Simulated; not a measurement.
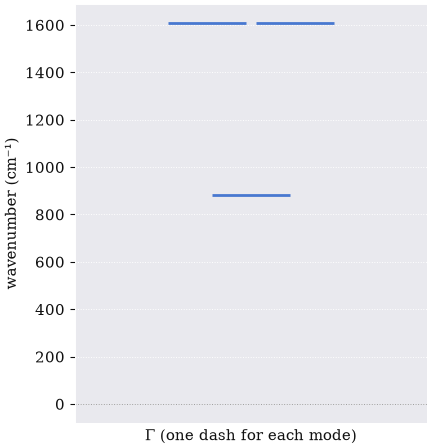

The picture above shows the zone-centre optical phonon frequencies (the three acoustic modes are left out).

Computed with an electronic-structure code: harmonic phonon frequencies at the zone centre with atoms at rest in the given cell, without the long-range term of polar modes, the three translations left out, imaginary frequencies are negative; plane waves with PAW datasets, Γ-centred k mesh. Level: LDA, no spin polarisation.

For which of these solids was it computed?
A. ZrS₂, P-3m1 (No. 164), 20.6 Å³/atom
B. C, R-3m (No. 166), 8.4 Å³/atom
C. Ta₂C, P-3m1 (No. 164), 13.4 Å³/atom

B, C: modes from 883.7 to 1609.8 cm⁻¹. The others give: ZrS₂, modes from 168.8 to 329.9 cm⁻¹; Ta₂C, modes from 130.3 to 674.0 cm⁻¹.

For C, limits of the calculation: a crossing between the sampled k points may be missed; response not fully shown to be converged on the k mesh.

For Ta₂C, limits of the calculation: metal sensitive to the k mesh.

For ZrS₂, limits of the calculation: a crossing between the sampled k points may be missed; response not fully shown to be converged on the k mesh.

Run times: 3 timed runs behind this (LDA phonon) took 54 s to 3 min of wall time each, on one thread of AMD EPYC 9R45 (Zen 5) or Intel Xeon Platinum 8488C (Sapphire Rapids). Launch command: `dft run input.yaml --threads 1 --pin off --max-ram 3072MiB --backend cpu --events-out ev --progress --plain --runs-dir out`. The hosts were shared, and the program was a development build.
